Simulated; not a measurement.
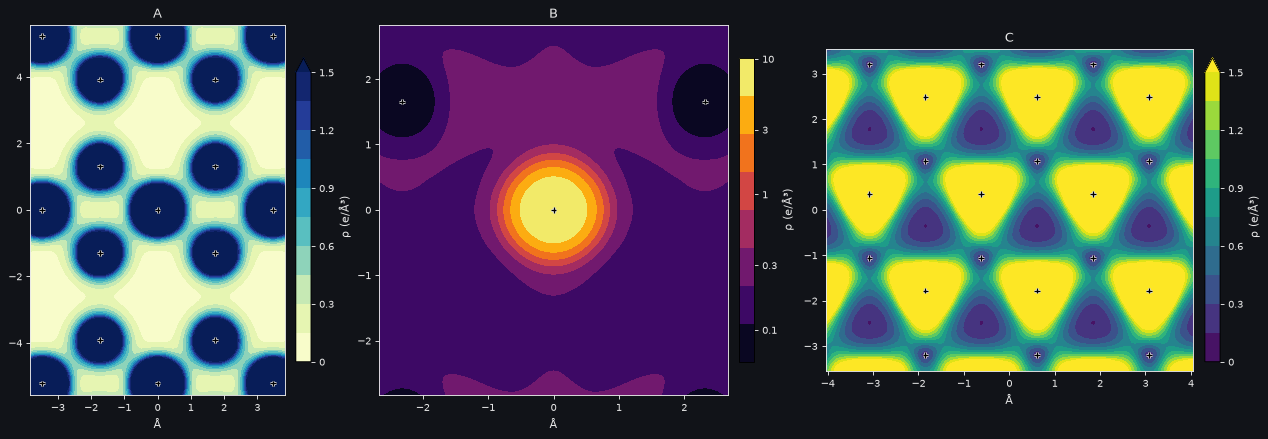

The valence pseudo-density of 3 systems, each on a plane through atoms (crosses mark nuclei in the plane).

The calculation used DFT r2SCAN, scalar-relativistic, plane waves, PAW.

System 1: TiAl, the (110) plane of the conventional cell. Space group P-6m2; a cell that goes back to a database of computed crystals (as listed there, or changed since), not necessarily the ambient phase; computed without spin polarisation.

```cif
data_structure
_symmetry_space_group_name_H-M 'P 1'
_symmetry_Int_Tables_number 1
_cell_length_a 2.8686
_cell_length_b 2.8686
_cell_length_c 4.6339
_cell_angle_alpha 90.000
_cell_angle_beta 90.000
_cell_angle_gamma 120.000
_cell_volume 33.02
loop_
_atom_site_label
_atom_site_type_symbol
_atom_site_fract_x
_atom_site_fract_y
_atom_site_fract_z
_atom_site_occupancy
Ti1 Ti 0.00000 0.00000 0.00000 1
Al1 Al 0.33333 0.66667 0.50000 1
```

System 2: BN, the (001) plane of the conventional cell. Space group P6₃/mmc; computed pressure about 11 GPa in this cell.

```
CELL_PARAMETERS angstrom
2.46360 0.00000 0.00000
-1.23180 2.13354 0.00000
0.00000 0.00000 6.88143
ATOMIC_POSITIONS crystal
B 0.33333 0.66667 0.25000
B 0.66667 0.33333 0.75000
N 0.33333 0.66667 0.75000
N 0.66667 0.33333 0.25000
```

System 3: ZrO2, the (100) plane of the conventional cell. Space group I4/mmm; changed on purpose from its base cell (strain -0.030 along x and y, +0.030 along z, atoms carried along); computed pressure about 12 GPa in this cell.

Question: Match each panel to its system.

Answer: Panel A is system 3, ZrO2: the plane holds Zr and O. Zr–O (2.17 Å): the density is about 0.56 e/Å³ at the midpoint. Panel B is system 1, TiAl: the plane holds Ti and Al. Ti–Al (2.85 Å): the density is about 0.21 e/Å³ at the midpoint. Panel C is system 2, BN: the plane holds B and N. B–N (1.42 Å): ρ at the midpoint is about 1.9 e/Å³.

Wall times: r2SCAN single point (2 runs, 3 to 4 atoms), 9.7 to 10 s each; r2SCAN cell relaxation (2 atoms), 52 s. They ran on one thread of AMD EPYC 7R43 (Zen 3) or Intel Xeon at 2.5 GHz (Skylake/Cascade Lake). Launch command: `dft run input.yaml --threads 1 --pin off --max-ram 2560MiB --backend cpu --events-out ev --progress --plain --runs-dir out`. Each time covers all that its run computed. The hosts were shared, so the times are rough. The program was a development build.
